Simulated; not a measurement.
## Geometry relaxation of Rh (part 3 of 3)

Continued. System: Rh (interface cell, 18 atoms in the cell). Method: DFT PBE, scalar-relativistic, plane waves, PAW, no spin polarisation; cutoff 420 eV, 10×10×2 k-mesh, Gaussian smearing of 0.1 eV. The structure derives from an entry of the Crystallography Open Database. It belongs to a series of runs on one base structure; here: symmetric tilt boundary Sigma 5 (2 1 0), mirror on a plane, shift [0.5, 0].

Trajectory as extended XYZ, continued
```
18
Lattice="3.8300 0.0000 0.0000 -1.9150 4.2820 0.0000 0.0000 0.0000 16.5593" Properties=species:S:1:pos:R:3:forces:R:3 step=2 energy=-115246.49007 pressure_GPa=1.20
Rh    0.0000    0.9470   16.1047    0.0000   0.9671   0.1657
Rh    0.0000    3.4745    1.5601    0.0000   0.3187  -0.6176
Rh    0.0000    1.7870    4.9098    0.0000   0.2173   0.1950
Rh    1.9150    1.8044    0.8016    0.0000   0.4005  -0.2591
Rh    1.9150    0.0360    4.0771    0.0000   0.1763  -0.0839
Rh    1.9150    3.4788    5.7878    0.0000   0.3846   0.4348
Rh    1.9150    2.6061    3.2360    0.0000   0.2601   0.2608
Rh    1.9150    0.9868    6.5207    0.0000   1.1692   0.3465
Rh    0.0000    0.8924    2.3771    0.0000   0.0853  -0.4422
Rh    0.0000    3.3350    7.8250    0.0000  -0.9671   0.1657
Rh    1.9150    3.2952   14.8004    0.0000  -1.1692   0.3465
Rh    1.9150    1.6759   11.5157    0.0000  -0.2601   0.2608
Rh    0.0000   -0.0360   12.3567    0.0000  -0.1763  -0.0839
Rh    0.0000    3.3897   10.6568    0.0000  -0.0853  -0.4422
Rh    0.0000    2.4951   13.1894    0.0000  -0.2173   0.1950
Rh    0.0000    0.8076    9.8398    0.0000  -0.3187  -0.6176
Rh    1.9150    0.8033   14.0674    0.0000  -0.3846   0.4348
Rh    1.9150    2.4777    9.0813    0.0000  -0.4005  -0.2591
18
Lattice="3.8300 0.0000 0.0000 -1.9150 4.2820 0.0000 0.0000 0.0000 16.0106" Properties=species:S:1:pos:R:3:forces:R:3 step=3 energy=-115247.59626 pressure_GPa=4.10
Rh    0.0000    1.0598   15.5243    0.0000   0.3448  -0.5813
Rh    0.0000    3.5845    1.4075    0.0000   0.4557  -0.5629
Rh    0.0000    1.8853    4.7980    0.0000   0.2897   0.0643
Rh    1.9150    1.9330    0.7288    0.0000   0.1110   0.4010
Rh    1.9150    0.1316    3.9525    0.0000   0.2631  -0.1678
Rh    1.9150    3.5934    5.6744    0.0000   0.8616  -0.0305
Rh    1.9150    2.7036    3.1320    0.0000   0.3638   0.4374
Rh    1.9150    1.1329    6.4231    0.0000  -0.0209   0.4548
Rh    0.0000    0.9806    2.2308    0.0000   0.2096  -0.0149
Rh    0.0000    3.2222    7.5190    0.0000  -0.3448  -0.5813
Rh    1.9150    3.1492   14.4284    0.0000   0.0209   0.4548
Rh    1.9150    1.5784   11.1372    0.0000  -0.3638   0.4374
Rh    0.0000   -0.1316   11.9578    0.0000  -0.2631  -0.1678
Rh    0.0000    3.3014   10.2360    0.0000  -0.2096  -0.0149
Rh    0.0000    2.3968   12.8033    0.0000  -0.2897   0.0643
Rh    0.0000    0.6976    9.4128    0.0000  -0.4557  -0.5629
Rh    1.9150    0.6886   13.6797    0.0000  -0.8616  -0.0305
Rh    1.9150    2.3490    8.7341    0.0000  -0.1110   0.4010
18
Lattice="3.8300 0.0000 0.0000 -1.9150 4.2820 0.0000 0.0000 0.0000 16.0043" Properties=species:S:1:pos:R:3:forces:R:3 step=4 energy=-115248.50983 pressure_GPa=1.49
Rh    0.0000    1.1866   15.4424    0.0000  -0.1468  -0.5939
Rh    0.0000    3.7504    1.3183    0.0000   0.1814  -0.2147
Rh    0.0000    2.0548    4.8323    0.0000   0.0777  -0.0830
Rh    1.9150    2.0505    0.7492    0.0000   0.0496   1.0226
Rh    1.9150    0.3007    3.9341    0.0000   0.2101  -0.0027
Rh    1.9150    3.7915    5.6934    0.0000   0.3327   0.1383
Rh    1.9150    2.8803    3.1653    0.0000   0.2445   0.0105
Rh    1.9150    1.2387    6.5002    0.0000  -0.3537  -0.5030
Rh    0.0000    1.1362    2.2189    0.0000   0.1904   0.2260
Rh    0.0000    3.0954    7.4402    0.0000   0.1468  -0.5939
Rh    1.9150    3.0433   14.5024    0.0000   0.3537  -0.5030
Rh    1.9150    1.4017   11.1674    0.0000  -0.2445   0.0105
Rh    0.0000   -0.3007   11.9362    0.0000  -0.2101  -0.0027
Rh    0.0000    3.1459   10.2210    0.0000  -0.1904   0.2260
Rh    0.0000    2.2272   12.8344    0.0000  -0.0777  -0.0830
Rh    0.0000    0.5316    9.3204    0.0000  -0.1814  -0.2147
Rh    1.9150    0.4905   13.6955    0.0000  -0.3327   0.1383
Rh    1.9150    2.2315    8.7513    0.0000  -0.0496   1.0226
18
Lattice="3.8300 0.0000 0.0000 -1.9150 4.2820 0.0000 0.0000 0.0000 16.0446" Properties=species:S:1:pos:R:3:forces:R:3 step=5 energy=-115248.93037 pressure_GPa=-0.24
Rh    0.0000    1.1156   15.4919    0.0000  -0.2291  -0.0227
Rh    0.0000    3.9209    1.2751    0.0000   0.1670  -0.1379
Rh    0.0000    2.2234    4.8387    0.0000  -0.0845   0.0188
Rh    1.9150    2.1855    0.7872    0.0000   0.2002   0.1265
Rh    1.9150    0.4780    3.9325    0.0000   0.0874   0.0296
Rh    1.9150    3.9391    5.7390    0.0000   0.1423   0.0603
Rh    1.9150    3.0800    3.1827    0.0000  -0.0769  -0.0481
Rh    1.9150    1.3364    6.4640    0.0000   0.0830  -0.1322
Rh    0.0000    1.3203    2.2534    0.0000   0.1291   0.1058
Rh    0.0000    3.1665    7.4696    0.0000   0.2291  -0.0227
Rh    1.9150    2.9457   14.4863    0.0000  -0.0830  -0.1322
Rh    1.9150    1.2020   11.2050    0.0000   0.0769  -0.0481
Rh    0.0000   -0.4780   11.9548    0.0000  -0.0874   0.0296
Rh    0.0000    2.9618   10.2757    0.0000  -0.1291   0.1058
Rh    0.0000    2.0586   12.8610    0.0000   0.0845   0.0188
Rh    0.0000    0.3612    9.2974    0.0000  -0.1670  -0.1379
Rh    1.9150    0.3429   13.7613    0.0000  -0.1423   0.0603
Rh    1.9150    2.0966    8.8095    0.0000  -0.2002   0.1265
18
Lattice="3.8300 0.0000 0.0000 -1.9150 4.2820 0.0000 0.0000 0.0000 16.0569" Properties=species:S:1:pos:R:3:forces:R:3 step=6 energy=-115249.17159 pressure_GPa=-1.15
Rh    0.0000    0.9389   15.5755    0.0000  -0.0994   0.1005
Rh    0.0000    4.0943    1.2738    0.0000   0.1578   0.0241
Rh    0.0000    2.4036    4.8448    0.0000  -0.0704  -0.0785
Rh    1.9150    2.3524    0.7629    0.0000  -0.0658  -0.0679
Rh    1.9150    0.6517    3.9208    0.0000   0.0590   0.0358
Rh    1.9150    4.1163    5.7686    0.0000   0.0590  -0.0046
Rh    1.9150    3.2583    3.1775    0.0000  -0.1210  -0.0367
Rh    1.9150    1.5242    6.4056    0.0000   0.0009   0.0130
Rh    0.0000    1.5127    2.2688    0.0000   0.1479   0.0143
Rh    0.0000    3.3431    7.5470    0.0000   0.0994   0.1005
Rh    1.9150    2.7579   14.4340    0.0000  -0.0009   0.0130
Rh    1.9150    1.0238   11.2059    0.0000   0.1210  -0.0367
Rh    0.0000   -0.6517   11.9493    0.0000  -0.0590   0.0358
Rh    0.0000    2.7693   10.2973    0.0000  -0.1479   0.0143
Rh    0.0000    1.8784   12.8732    0.0000   0.0704  -0.0785
Rh    0.0000    0.1878    9.3022    0.0000  -0.1578   0.0241
Rh    1.9150    0.1657   13.7970    0.0000  -0.0590  -0.0046
Rh    1.9150    1.9296    8.7913    0.0000   0.0658  -0.0679
18
Lattice="3.8300 0.0000 0.0000 -1.9150 4.2820 0.0000 0.0000 0.0000 16.2072" Properties=species:S:1:pos:R:3:forces:R:3 step=7 energy=-115249.19958 pressure_GPa=-3.12
Rh    0.0000    0.8444   15.7615    0.0000   0.0580  -0.0126
Rh    0.0000    4.1964    1.3409    0.0000  -0.0560  -0.0248
Rh    0.0000    2.4813    4.8623    0.0000   0.0514   0.1431
Rh    1.9150    2.4414    0.7340    0.0000   0.0338   0.0585
Rh    1.9150    0.7434    3.9640    0.0000   0.0117  -0.0471
Rh    1.9150    4.2083    5.8170    0.0000  -0.0521  -0.0550
Rh    1.9150    3.3359    3.1962    0.0000   0.0857  -0.0281
Rh    1.9150    1.6299    6.4389    0.0000   0.0464   0.0157
Rh    0.0000    1.6304    2.2952    0.0000  -0.0964  -0.0498
Rh    0.0000    3.4377    7.6579    0.0000  -0.0580  -0.0126
Rh    1.9150    2.6522   14.5425    0.0000  -0.0464   0.0157
Rh    1.9150    0.9461   11.2997    0.0000  -0.0857  -0.0281
Rh    0.0000   -0.7434   12.0676    0.0000  -0.0117  -0.0471
Rh    0.0000    2.6516   10.3988    0.0000   0.0964  -0.0498
Rh    0.0000    1.8008   12.9659    0.0000  -0.0514   0.1431
Rh    0.0000    0.0856    9.4445    0.0000   0.0560  -0.0248
Rh    1.9150    0.0737   13.9206    0.0000   0.0521  -0.0550
Rh    1.9150    1.8406    8.8376    0.0000  -0.0338   0.0585
18
Lattice="3.8300 0.0000 0.0000 -1.9150 4.2820 0.0000 0.0000 0.0000 16.1098" Properties=species:S:1:pos:R:3:forces:R:3 step=8 energy=-115249.20667 pressure_GPa=-1.89
Rh    0.0000    0.8728   15.6551    0.0000  -0.0328  -0.0033
Rh    0.0000    4.1846    1.3096    0.0000   0.0239   0.0442
Rh    0.0000    2.4970    4.8606    0.0000  -0.0412  -0.1233
Rh    1.9150    2.4369    0.7424    0.0000  -0.0008  -0.0103
Rh    1.9150    0.7513    3.9325    0.0000  -0.0164   0.0347
Rh    1.9150    4.2087    5.7812    0.0000   0.0078   0.0196
Rh    1.9150    3.3471    3.1789    0.0000  -0.0329   0.0009
Rh    1.9150    1.6282    6.4074    0.0000  -0.0090  -0.0353
Rh    0.0000    1.6162    2.2753    0.0000   0.0495   0.0731
Rh    0.0000    3.4092    7.6002    0.0000   0.0328  -0.0033
Rh    1.9150    2.6539   14.4623    0.0000   0.0090  -0.0353
Rh    1.9150    0.9350   11.2338    0.0000   0.0329   0.0009
Rh    0.0000   -0.7513   11.9874    0.0000   0.0164   0.0347
Rh    0.0000    2.6659   10.3302    0.0000  -0.0495   0.0731
Rh    0.0000    1.7850   12.9155    0.0000   0.0412  -0.1233
Rh    0.0000    0.0974    9.3645    0.0000  -0.0239   0.0442
Rh    1.9150    0.0734   13.8361    0.0000  -0.0078   0.0196
Rh    1.9150    1.8452    8.7973    0.0000   0.0008  -0.0103
18
Lattice="3.8300 0.0000 0.0000 -1.9150 4.2820 0.0000 0.0000 0.0000 16.1453" Properties=species:S:1:pos:R:3:forces:R:3 step=9 energy=-115249.21088 pressure_GPa=-2.34
Rh    0.0000    0.8641   15.6936    0.0000   0.0003  -0.0056
Rh    0.0000    4.1908    1.3243    0.0000  -0.0046   0.0019
Rh    0.0000    2.4887    4.8572    0.0000   0.0060   0.0163
Rh    1.9150    2.4409    0.7396    0.0000   0.0057   0.0027
Rh    1.9150    0.7477    3.9456    0.0000   0.0006  -0.0077
Rh    1.9150    4.2057    5.7939    0.0000   0.0072  -0.0113
Rh    1.9150    3.3446    3.1830    0.0000   0.0008   0.0146
Rh    1.9150    1.6293    6.4177    0.0000   0.0010   0.0034
Rh    0.0000    1.6229    2.2855    0.0000  -0.0059  -0.0143
Rh    0.0000    3.4179    7.6210    0.0000  -0.0003  -0.0056
Rh    1.9150    2.6527   14.4904    0.0000  -0.0010   0.0034
Rh    1.9150    0.9374   11.2557    0.0000  -0.0008   0.0146
Rh    0.0000   -0.7477   12.0182    0.0000  -0.0006  -0.0077
Rh    0.0000    2.6591   10.3582    0.0000   0.0059  -0.0143
Rh    0.0000    1.7934   12.9298    0.0000  -0.0060   0.0163
Rh    0.0000    0.0912    9.3970    0.0000   0.0046   0.0019
Rh    1.9150    0.0764   13.8666    0.0000  -0.0072  -0.0113
Rh    1.9150    1.8411    8.8122    0.0000  -0.0057   0.0027
18
Lattice="3.8300 0.0000 0.0000 -1.9150 4.2820 0.0000 0.0000 0.0000 16.1453" Properties=species:S:1:pos:R:3:forces:R:3 step=10 energy=-115249.19810 pressure_GPa=-2.33
Rh    0.0000    0.8641   15.6936    0.0000   0.0001  -0.0056
Rh    0.0000    4.1908    1.3243    0.0000  -0.0048   0.0015
Rh    0.0000    2.4887    4.8572    0.0000   0.0063   0.0163
Rh    1.9150    2.4409    0.7396    0.0000   0.0056   0.0030
Rh    1.9150    0.7477    3.9456    0.0000   0.0004  -0.0081
Rh    1.9150    4.2057    5.7939    0.0000   0.0075  -0.0108
Rh    1.9150    3.3446    3.1830    0.0000   0.0011   0.0151
Rh    1.9150    1.6293    6.4177    0.0000   0.0009   0.0029
Rh    0.0000    1.6229    2.2855    0.0000  -0.0062  -0.0144
Rh    0.0000    3.4179    7.6210    0.0000  -0.0001  -0.0056
Rh    1.9150    2.6527   14.4904    0.0000  -0.0009   0.0029
Rh    1.9150    0.9374   11.2557    0.0000  -0.0011   0.0151
Rh    0.0000   -0.7477   12.0182    0.0000  -0.0004  -0.0081
Rh    0.0000    2.6591   10.3582    0.0000   0.0062  -0.0144
Rh    0.0000    1.7934   12.9298    0.0000  -0.0063   0.0163
Rh    0.0000    0.0912    9.3970    0.0000   0.0048   0.0015
Rh    1.9150    0.0764   13.8666    0.0000  -0.0075  -0.0108
Rh    1.9150    1.8411    8.8122    0.0000  -0.0056   0.0030
```

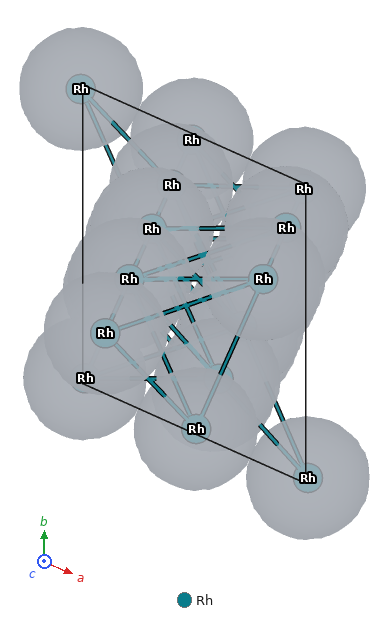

*Isosurface of the valence pseudo-density at 0.8 e/Å³ (grey), seen along the c axis. Sticks mark near contacts. The outline is the calculation cell.*

At this value the density breaks into separate islands; it holds about 80 % of the electrons treated as valence (semicore included). It is pinched off along the Rh–Rh (2.40 Å), Rh–Rh (2.59 Å), Rh–Rh (2.64 Å) and Rh–Rh (2.68 Å) contacts. On the grid the lowest density along these lines, outside the cores, is 0.64 e/Å³ (Rh–Rh, 2.40 Å), 0.44 e/Å³ (Rh–Rh, 2.59 Å), 0.4 e/Å³ (Rh–Rh, 2.64 Å) and 0.37 e/Å³ (Rh–Rh, 2.68 Å). The fields are those of the smooth PAW valence density.

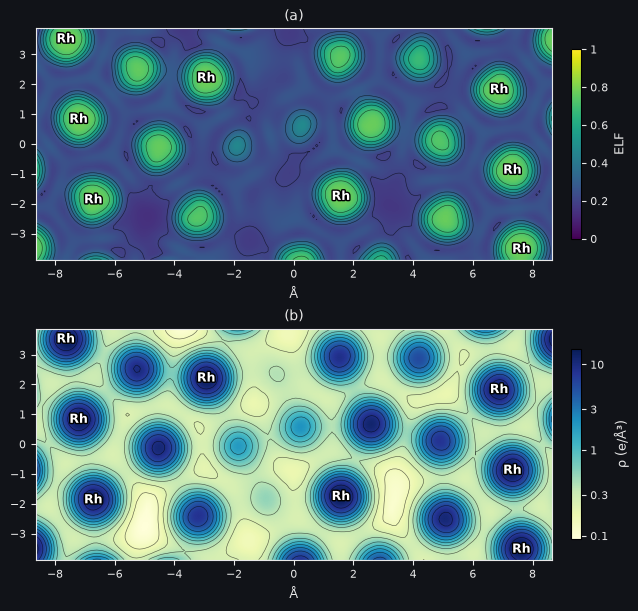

*(a) electron localisation function; (b) valence electron density on the (111) plane of the calculation cell.*

Rh–Rh (2.66 Å): ρ is about 0.39 e/Å³ halfway; the ELF is about 0.30 at the midpoint; no localised pair between them. Rh–Rh (2.66 Å): ρ at the midpoint is about 0.39 e/Å³; the ELF is about 0.30 at the midpoint (no localised pair between them). Rh–Rh (2.73 Å): ρ at the midpoint is about 0.35 e/Å³; the ELF is about 0.25 at the midpoint (no localised pair between them). Rh–Rh (2.74 Å): ρ at the midpoint is about 0.34 e/Å³; the ELF is about 0.25 at the midpoint (no localised pair between them). Away from the nuclei the density in this plane falls to 0.09 e/Å³ at its lowest. The strong features right at Rh lie inside the PAW spheres (semicore, d or f shells) and say nothing about bonding.

The run was set up as follows.

Input file
```yaml
crystal:
  lattice:
    - [3.8299780579, 0.0, 0.0]
    - [-1.914989029, 4.2820456449, 0.0]
    - [0.0, 0.0, 17.4281825798]
  atoms:
    - { symbol: Rh, position: [0.1, 0.2, 0.9711269628] }
    - { symbol: Rh, position: [0.4, 0.8, 0.0982786501] }
    - { symbol: Rh, position: [0.2, 0.4, 0.2948359504] }
    - { symbol: Rh, position: [0.7, 0.4, 0.0491393251] }
    - { symbol: Rh, position: [0.5, 0.0, 0.2456966253] }
    - { symbol: Rh, position: [0.9, 0.8, 0.3439752754] }
    - { symbol: Rh, position: [0.8, 0.6, 0.1965573002] }
    - { symbol: Rh, position: [0.6, 0.2, 0.3931146005] }
    - { symbol: Rh, position: [0.1, 0.2, 0.1474179752] }
    - { symbol: Rh, position: [0.4, 0.8, 0.4711269628] }
    - { symbol: Rh, position: [0.9, 0.8, 0.8931146005] }
    - { symbol: Rh, position: [0.7, 0.4, 0.6965573002] }
    - { symbol: Rh, position: [0.0, 0.0, 0.7456966253] }
    - { symbol: Rh, position: [0.4, 0.8, 0.6474179752] }
    - { symbol: Rh, position: [0.3, 0.6, 0.7948359504] }
    - { symbol: Rh, position: [0.1, 0.2, 0.5982786501] }
    - { symbol: Rh, position: [0.6, 0.2, 0.8439752754] }
    - { symbol: Rh, position: [0.8, 0.6, 0.5491393251] }
basis:
  ecutwfc: 420
kpoints:
  mp_grid: { grid: [10, 10, 2] }
hamiltonian:
  xc: pbe
scf:
  occupations: { method: gaussian, width: 0.1 }
output:
  forces: true
  stress: true
  eigenvalues: true
  populations: true
  write_density: true
  write_potential: true
  elf: true
  volumetric_format: npy
relax:
  adjacent_minimum: "off"
  f_tol: 0.02
  max_steps: 60
  cell: { fix: [a, b, alpha, beta, gamma], stress_tol: 0.1 }
```

Launched with:
```bash
dft run input.yaml --threads 4 --pin off --max-ram 11264MiB --backend cpu --events-out ev --progress --plain --runs-dir out
```

Summary

```csv
quantity,value
outcome,converged
electrons treated,306
free energy,−115249.1981 eV
Fermi energy,20.537 eV
gap on the k-point mesh,none (metallic)
final volume,264.79 Å³
largest force (length of the vector) at the end,0.017 eV/Å
hardware,"4 threads of AMD EPYC (Zen 5), 32 GiB of memory available, shared host"
wall time,6.6 min (CPU time 26 min)
peak memory,2.9 GiB
```
